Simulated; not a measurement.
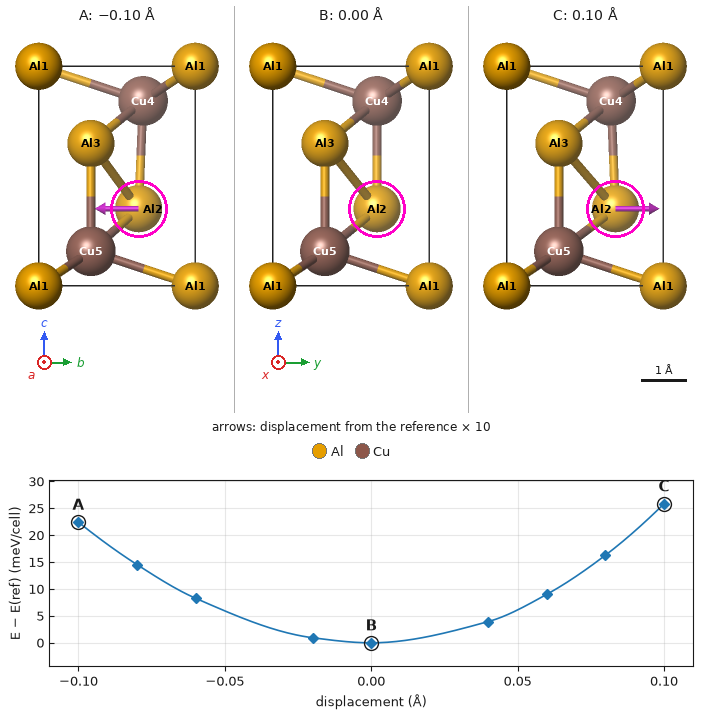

Energy scan for a crystal of Al$_{3}$Cu$_{2}$ (P-3m1), in which Al2 (one in each cell of 5 atoms) is moved along Cartesian [0 1 0], all else fixed. The lettered frames are marked on the plot. The picture is a ball-and-stick view of the cell of the calculation, seen along the a axis. The ringed atoms are those of the scanned coordinate. Purple arrows: displacements from the reference.

The calculation used DFT PBEsol, scalar-relativistic, plane waves, PAW. Settings: plane-wave cutoff 420 eV; k-point mesh 12 × 12 × 10; occupations gaussian; smearing width 0.15 eV; no spin polarisation. Energies (free energies at the smearing named) are counted from the relaxed crystal.

What does the scan show?

Answer. The lowest computed point lies at the displacement 0.00 Å (0.0 meV/cell). The end points stand at 22.4 meV/cell (−0.10 Å) and 25.8 meV/cell (0.10 Å). A fit over the points gives a curvature at zero of about 4.8 eV/Å². The well is lopsided: at ±0.10 Å the energy is 1.2 times higher on the positive side. The distortion takes the space group from P-3m1 to Cm.

Run times: 9 of the runs behind this (PBEsol single point; inputs of 5 atoms) needed 7.8 to 30 s of wall time each (median 28 s), on one thread of AMD EPYC 9R45 (Zen 5). The hosts were shared with other jobs. The program was a development build.
